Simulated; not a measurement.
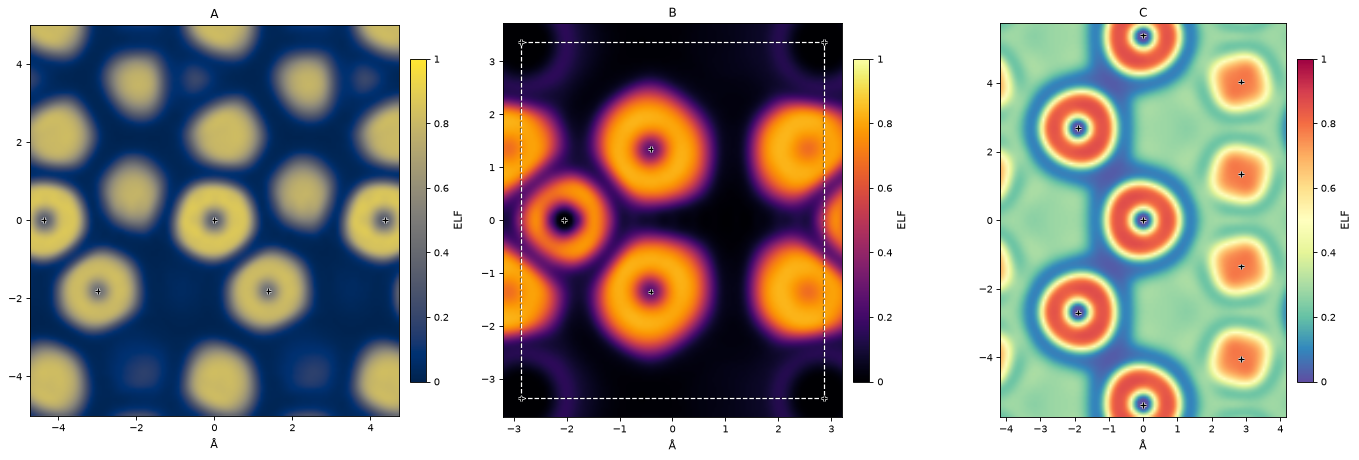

The ELF of 3 systems, each on a plane through atoms (crosses mark nuclei in the plane).

Method: DFT PBEsol, scalar-relativistic, plane waves, PAW.

System 1: ZnWO4, the (101̄) plane of the conventional cell. Space group P2/c.

```xyz
12
Lattice="4.6648 0.0000 0.0011 0.0000 5.7153 0.0000 -0.0515 0.0000 4.9078" Properties=species:S:1:pos:R:3 pbc="T T T"
Zn    2.3195    3.8745    1.2275
Zn    2.2938    1.8408    3.6814
W    -0.0129    1.0365    1.2269
W    -0.0386    4.6787    3.6808
O     0.9641    0.6043    4.5882
O     3.6236    0.6043    2.7745
O     3.6493    5.1110    0.3206
O     0.9898    5.1110    2.1343
O     1.1800    2.1496    1.9781
O     3.4591    2.1496    0.4769
O     3.4333    3.5657    2.9307
O     1.1543    3.5657    4.4320
```

System 2: YF3, the (110) plane of the conventional cell. Space group Pnma.

```
CELL_PARAMETERS angstrom
6.32496 0.00000 0.00000
0.00000 6.84034 0.00000
0.00000 0.00000 4.37475
ATOMIC_POSITIONS crystal
Y 0.36902 0.25000 0.06093
Y 0.13098 0.75000 0.56093
Y 0.86902 0.25000 0.43907
Y 0.63098 0.75000 0.93907
F 0.52327 0.25000 0.59006
F 0.97673 0.75000 0.09006
F 0.02327 0.25000 0.90994
F 0.47673 0.75000 0.40994
F 0.16505 0.06312 0.37741
F 0.33495 0.93688 0.87741
F 0.66505 0.43688 0.12259
F 0.83495 0.56312 0.62259
F 0.83495 0.93688 0.62259
F 0.66505 0.06312 0.12259
F 0.33495 0.56312 0.87741
F 0.16505 0.43688 0.37741
```

System 3: SrRh2, the (110) plane of the conventional cell. Space group Fd-3m; computed without spin polarisation.

Q: Match each panel to its system.

A: Panel A is system 2, YF3: the plane holds Y and F. Y–F (2.28 Å): the ELF is about 0.10 at the midpoint: a closed-shell, largely ionic contact. Panel B is system 1, ZnWO4: the plane holds Zn, W and O. Panel C is system 3, SrRh2: the plane holds Sr and Rh. Rh–Rh (2.69 Å): the ELF is about 0.25 at the midpoint (no localised pair shows between them).

Cost: 3 timed runs behind this (PBEsol cell relaxation; inputs of 6 to 16 atoms) took 18 s to 3.1 min of wall time each, on 2 to 8 threads of AMD EPYC 7R43 (Zen 3) or Arm Neoverse V1. Launch command of the longest: `dft run input.yaml --threads 4 --pin off --max-ram 10240MiB --backend cpu --events-out ev --progress --plain --runs-dir out`. The hosts were shared, and the program was a development build.
